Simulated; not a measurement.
**Energy of TiRh along a shift of atoms along one path**

System: TiRh (Pmm2, 2 atoms in the cell).
Method: DFT PBEsol, scalar-relativistic, plane waves, PAW, no spin polarisation.

The 8 runs differ only in the geometry, by a shift of atoms along one path in a fixed cell. The shift s is measured from run 5: Ti1 moves along the Cartesian direction (0.00, 1.00, 0.00). The structure derives from an entry of the Crystallography Open Database.

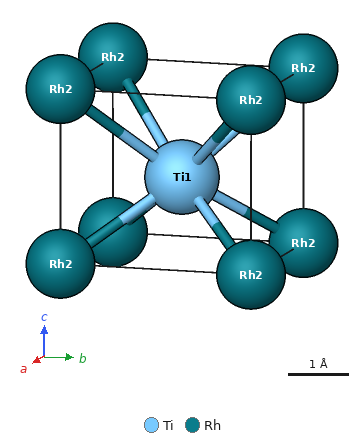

Figure 1. The structure of run 5 (ball-and-stick view of the cell of the calculation, set on other vectors, seen slightly off an axis; atoms are numbered from 1 in the order of the input). An atom can appear more than once, as a periodic image.

**Input of run 5**
```yaml
crystal:
  lattice:
    - [2.988, 0.0, 0.0]
    - [0.0, 2.988, 0.0]
    - [0.0, 0.0, 3.35]
  atoms:
    - { symbol: Ti, position: [0.5, 0.562751004, 0.5] }
    - { symbol: Rh, position: [0.0, 0.0, 0.0] }
basis:
  ecutwfc: 420
kpoints:
  mp_grid: { grid: [16, 16, 14] }
hamiltonian:
  xc: pbesol
scf:
  occupations: { method: gaussian, width: 0.15 }
output:
  forces: true
  stress: true
  eigenvalues: true
```

Command:
```bash
dft run input.yaml --threads 1 --pin off --max-ram 2560MiB --backend cpu --events-out ev --progress --plain --runs-dir out
```

Lattice vectors (Å) and fractional positions of run 5:
```
   2.988000    0.000000    0.000000
   0.000000    2.988000    0.000000
   0.000000    0.000000    3.350000
Ti  0.500000  0.562751  0.500000
Rh  0.000000  0.000000  0.000000
```

Run 3 differs from it as follows:
```diff
-    - { symbol: Ti, position: [0.5, 0.562751004, 0.5] }
+    - { symbol: Ti, position: [0.5, 0.5209170013, 0.5] }
```

**Results, with one run withheld**

```csv
run,shift s of Ti1 (Å),"free energy per atom, from the lowest run given (meV)",pressure (GPa),force along the path (eV/Å)
1,−0.6875,173.49,4.20,1.497
2,−0.4375,39.22,−3.61,0.802
3,−0.1250,?,?,?
4,−0.0625,0.00,−5.93,−0.435
5,0.0000,16.74,−4.95,−0.632
6,0.1250,66.50,−1.96,−0.935
7,0.1875,97.16,−0.05,−1.029
8,0.2500,131.60,2.02,−1.199
```

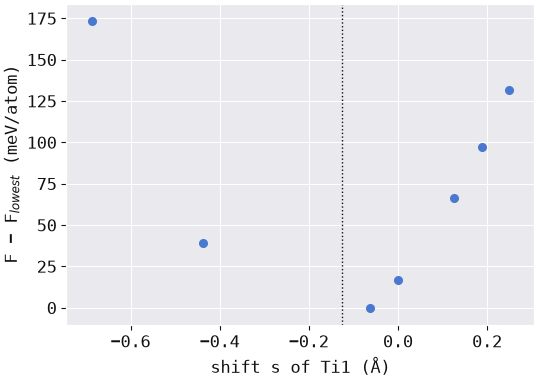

Figure 2. Free energy per atom of the runs given; the dotted line marks run 3.

What should run 3 give?

A cubic polynomial in the coordinate, fitted to the 7 runs given, misses them by at most 3.02 meV per atom. With x = s + 0.0893, it reads F = −1.6264 + 142.32 x + 746.95 x² + 31.225 x³ (meV per atom). At run 3 it gives −5.76 meV per atom, and the run itself gives −10.28. The slope of the fit gives a force −dF/ds of −0.178 eV/Å along the path (summed over the atoms that move), and the printed forces give −0.221 eV/Å. The fit has its minimum at s = −0.1851 Å. The fit misses that run by 4.52 meV per atom.

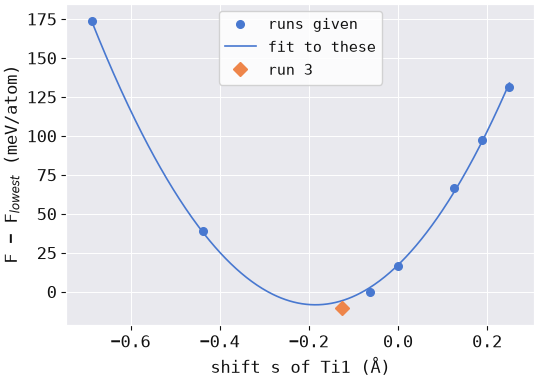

Figure 3. The fit and the withheld run.

**Output, shortened to warnings, some set-up lines, iterations and results (run 3)**
```
Basis set: ecut = 420 eV, 575 PW (Γ), exchange–correlation on 40×40×48 points (8 copies of the dense FFT grid, shifted against one another)
Symmetry: 4 space group operations
k-points: 648 of 3584 (time reversal used)
Initial density: superposition of atomic densities (neutral atoms: chi_scale 0, normalization atom), corrected by the library's trained network
[...]
SCF iter   1: F=—  HF=-8814.124654 eV  |F-HF|=—  |Δ(HF+E_count)|=         —  Δρ=1.07e-2  dr2=3.66e-2  ethr=1.77e-3  ⟨swp⟩=4.3  Hψ=47176  notcnv=0
SCF iter   2: F=—  HF=-8814.119919 eV  |F-HF|=—  |Δ(HF+E_count)|=   4.74e-3  Δρ=5.48e-3  dr2=1.17e-2  ethr=1.26e-4  ⟨swp⟩=1.0  Hψ=17498  notcnv=0
SCF iter   3: F=—  HF=-8814.118085 eV  |F-HF|=—  |Δ(HF+E_count)|=   1.83e-3  Δρ=8.82e-4  dr2=3.63e-4  ethr=4.02e-5  ⟨swp⟩=2.4  Hψ=15473  notcnv=0
SCF iter   4: F=—  HF=-8814.118063 eV  |F-HF|=—  |Δ(HF+E_count)|=   2.20e-5  Δρ=1.39e-4  dr2=3.62e-6  ethr=1.25e-6  ⟨swp⟩=1.2  Hψ=12498  notcnv=0
SCF iter   5: F=—  HF=-8814.118011 eV  |F-HF|=—  |Δ(HF+E_count)|=   5.22e-5  Δρ=3.58e-5  dr2=2.25e-7  ethr=1.25e-8  ⟨swp⟩=3.0  Hψ=23565  notcnv=0
SCF iter   6: F=-8814.118011 eV  HF=-8814.118011 eV  |F-HF|=3.02e-9  |Δ(HF+E_count)|=   7.41e-8  Δρ=5.27e-6  dr2=4.97e-9  ethr=3.45e-10  ⟨swp⟩=4.1  Hψ=38808  notcnv=0
SCF 1 converged in 6 iterations: F = -8814.118011 eV  dr2 = 4.97e-9
SCF converged after 6 iterations
Free energy (F): -8814.118011 eV
Harris-Foulkes:  -8814.118011 eV  (|F-HF|=3.02e-9)
Internal energy: -8814.088211 eV  (E = F + TS)
E sigma→0 (E₀):  -8814.103111 eV
Entropy (-TS):   -0.029799 eV (-14.900 meV/atom)
Fermi energy:    18.329016 eV
--- Per-component energies (eV) ---
  E_band       = -262.588760
  E_kinetic    = 845.696898
  E_local      = -2477.508221  (includes V_loc(G=0)·N_el)
  E_nonlocal   = 364.561550
  E_hartree    = 923.254887
  E_xc         = -318.029186
  E_vxc        = -400.419308  (∫ρ·V_xc dr)
  E_paw        = -4545.809294  (= ΣΔE_a)
  E_vpaw       = -441.430957  (= ΣTr[D̂ρ^β])
  E_aug_tail   = 0.000951  (compensation charges beyond the density's cutoff)
  E_ewald      = -3606.671380
  E_core_change = 0.415584  (= ΣΔE_core)
  E_smearing   = -0.029799  (= −TS)
  E_closure    = -0.000000  (closes the sum)
  Σ components = -8814.118011   (vs F -8814.118011, Δ=0.00e0)
--- Forces (eV/Å), atoms counted from 1 ---
  atom   1  Ti     0.00000000    -0.22098224     0.00000000
  atom   2  Rh     0.00000000     0.22091024     0.00000000
  max |Σ_I F_I| component: 7.20e-5 eV/Å
--- Stress (GPa, compression-positive) ---
       -7.072611       0.000000       0.000000
        0.000000      -7.327788       0.000000
        0.000000       0.000000      -5.183397
  P = ⅓ Tr σ = -6.5279 GPa (-65.279 kbar)
```

Timing: 8 timed runs behind this (PBEsol single point; inputs of 2 atoms) needed 22 to 31 s of wall time each (median 23 s), on one thread of Arm Neoverse V2. The hosts were shared, so the times are rough. The program was a development build.
